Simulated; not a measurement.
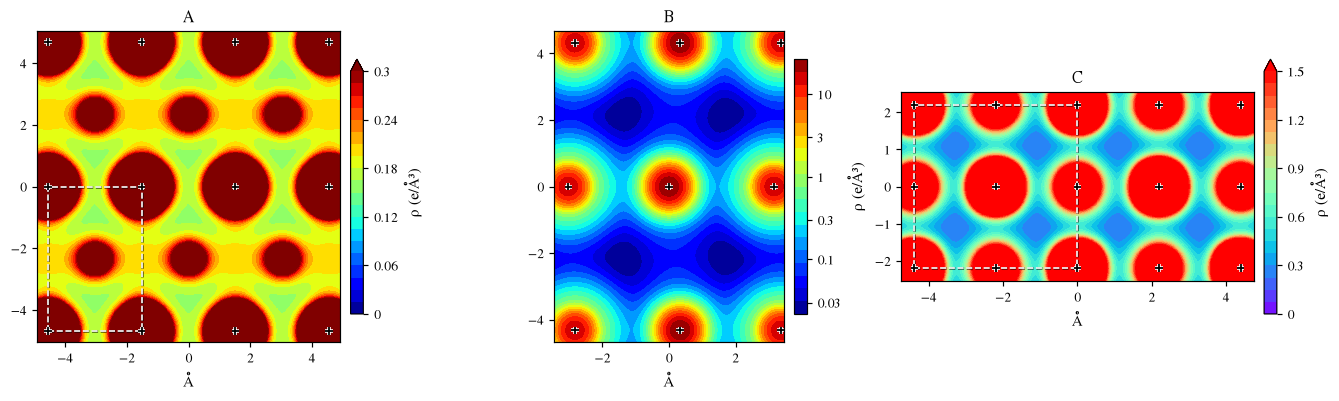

The valence electron density of 3 systems, each on a plane through atoms (crosses mark nuclei in the plane).

Theory: DFT, PBEsol, PAW with the program's default frozen-core files, scalar-relativistic.

System 1: CdTe, the (101) plane of the conventional cell. Space group Cmcm; a structure from a database of computed crystals, not necessarily the ambient phase; computed pressure about −3 GPa in this cell.

```cif
data_structure
_symmetry_space_group_name_H-M 'P 1'
_symmetry_Int_Tables_number 1
_cell_length_a 6.1306
_cell_length_b 6.1892
_cell_length_c 6.0907
_cell_angle_alpha 90.000
_cell_angle_beta 90.000
_cell_angle_gamma 90.000
_cell_volume 231.10
loop_
_atom_site_label
_atom_site_type_symbol
_atom_site_fract_x
_atom_site_fract_y
_atom_site_fract_z
_atom_site_occupancy
Cd1 Cd 0.00000 0.72297 0.75000 1
Cd2 Cd 0.50000 0.22297 0.75000 1
Cd3 Cd 0.00000 0.27703 0.25000 1
Cd4 Cd 0.50000 0.77703 0.25000 1
Te1 Te 0.00000 0.23386 0.75000 1
Te2 Te 0.50000 0.73386 0.75000 1
Te3 Te 0.00000 0.76614 0.25000 1
Te4 Te 0.50000 0.26614 0.25000 1
```

System 2: Ti, the (010) plane of the conventional cell. Space group P6₃/mmc; changed on purpose from its base cell (equal xx and yy strain of +3 %, PAW files); computed pressure about −11 GPa in this cell; computed without spin polarisation.

```
Ti
1.0
     3.03850    0.00000    0.00000
    -1.51925    2.63142    0.00000
     0.00000    0.00000    4.68600
Ti
2
Direct
  0.33333 0.66667 0.25000
  0.66667 0.33333 0.75000
```

System 3: NbN, the (100) plane of the conventional cell. Space group Fm-3m.

```cif
data_structure
_symmetry_space_group_name_H-M 'P 1'
_symmetry_Int_Tables_number 1
_cell_length_a 4.3890
_cell_length_b 4.3890
_cell_length_c 4.3890
_cell_angle_alpha 90.000
_cell_angle_beta 90.000
_cell_angle_gamma 90.000
_cell_volume 84.55
loop_
_atom_site_label
_atom_site_type_symbol
_atom_site_fract_x
_atom_site_fract_y
_atom_site_fract_z
_atom_site_occupancy
Nb1 Nb 0.50000 0.00000 0.00000 1
Nb2 Nb 0.00000 0.50000 0.00000 1
Nb3 Nb 0.00000 0.00000 0.50000 1
Nb4 Nb 0.50000 0.50000 0.50000 1
N1 N 0.00000 0.00000 0.00000 1
N2 N 0.50000 0.50000 0.00000 1
N3 N 0.50000 0.00000 0.50000 1
N4 N 0.00000 0.50000 0.50000 1
```

Match each panel to its system.

Panel A is system 2, Ti: the plane holds Ti. Ti–Ti (3.04 Å): ρ is about 0.17 e/Å³ halfway. Panel B is system 1, CdTe: the plane holds Cd and Te. Cd–Te (3.03 Å): the density is about 0.24 e/Å³ at the midpoint. Panel C is system 3, NbN: the plane holds Nb and N. Nb–N (2.19 Å): the density is about 0.56 e/Å³ at the midpoint.

Cost: 3 timed runs behind this (inputs of 2 to 4 atoms) needed 4.8 to 37 s of wall time each, on one thread of Arm Neoverse V1 or Intel Xeon 6975P-C (Granite Rapids). Launch command of the longest: `dft run input.yaml --threads 1 --pin off --max-ram 6144MiB --backend cpu --events-out ev --progress --plain --runs-dir out`. The hosts were shared, so the times are rough. The program was a development build.
